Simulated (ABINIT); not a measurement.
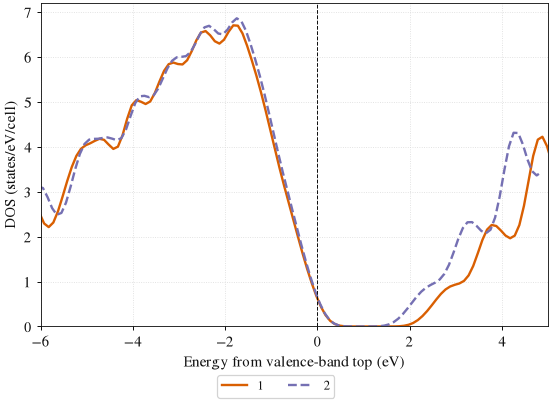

Total densities of states of SiC, space group P6_3mc (No. 186), 12 atoms in the cell (a = 3.095 Å, c = 15.170 Å (hexagonal axes)), by two methods on the same cell. The DOS curves are built from the levels of the k mesh with Gaussians 0.55 eV wide, which also blur the band edges; ripples of that width can come from the mesh. Each is counted from its own valence-band top.

**Which curve is which? The methods: PBEsol, r2SCAN.**

1 is r2SCAN; 2 is PBEsol. r2SCAN gives a gap of 2.36 eV and PBEsol gives a gap of 1.92 eV.

Settings. r2SCAN: JTH PAW PBE v2.0, no spin polarisation, no spin-orbit coupling, 10×10×2 k mesh, 626 eV cutoff, Fermi-Dirac smearing of 0.05 eV (ABINIT). PBEsol: JTH PAW PBE v2.0, no spin polarisation, no spin-orbit coupling, 10×10×2 k mesh, 517 eV cutoff, Fermi-Dirac smearing of 0.05 eV (ABINIT).

Gaps are the smallest over all k points computed. The cell is at −4 GPa in PBEsol and −2 GPa in r2SCAN. The PAW data sets were made with another functional. LDA, GGA and most meta-GGA functionals understate gaps.

Timing: one of the runs behind this, the r2SCAN band structure (12 atoms in its input), took 23 min of wall time on 4 MPI ranks of Arm Neoverse V2. Command: `mpirun --bind-to none -np 4 abinit run.abi > log 2>&1`. The host was shared with other jobs, which can slow a run.
